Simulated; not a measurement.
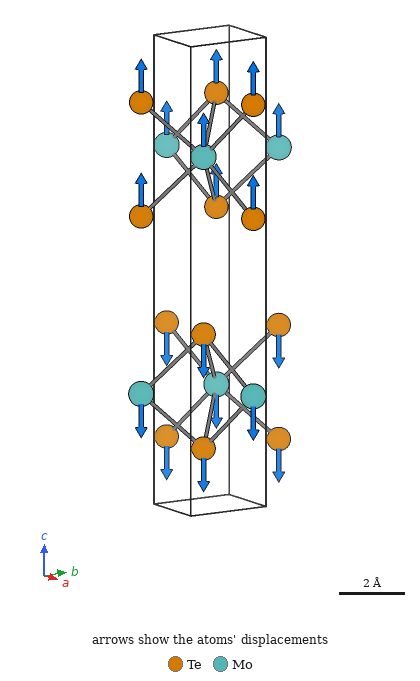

Normal modes of a crystal of Te₂Mo, at the zone centre. The optical levels lie at 17 (×2), 24, 118 (×2), 119 (×2), 173, 175, 236 (×4), 288, 291 cm⁻¹. One mode is drawn. The blue arrows give the relative displacements of the atoms. The picture is a ball-and-stick view of the cell of the calculation, seen slightly off an axis.

These are results of an electronic-structure code, DFT r2SCAN, scalar-relativistic, plane waves, PAW, not measurements. Set-up: plane-wave cutoff 500 eV; k-point mesh 12 × 12 × 2; occupations gaussian; smearing width 0.05 eV; no spin polarisation.

Frequencies are those without the non-analytic (LO–TO) term.

Question: Which of these frequencies is the drawn mode's?

Answer: The level at 24 cm⁻¹. This is the B₁g mode, optical level 2 of 9, counted from below, silent by symmetry (neither infrared- nor Raman-active). All motion is along c; whole layers move rigidly against one another; the kinetic energy is shared as Te 73 %, Mo 27 %.

Limits of the set-up: without a dispersion correction the spacing of layers or molecules that only dispersion holds together is unreliable.

Time and hardware: the r2SCAN phonon run behind this took 6.9 min on 2 threads of Intel Xeon at 2.5 GHz (Skylake/Cascade Lake), with a peak memory of 1.8 GiB. The command was `dft run input.yaml --threads 2 --pin off --max-ram 5120MiB --backend cpu --events-out ev --progress --plain --runs-dir out`. The host was shared with other jobs. The program was a development build.
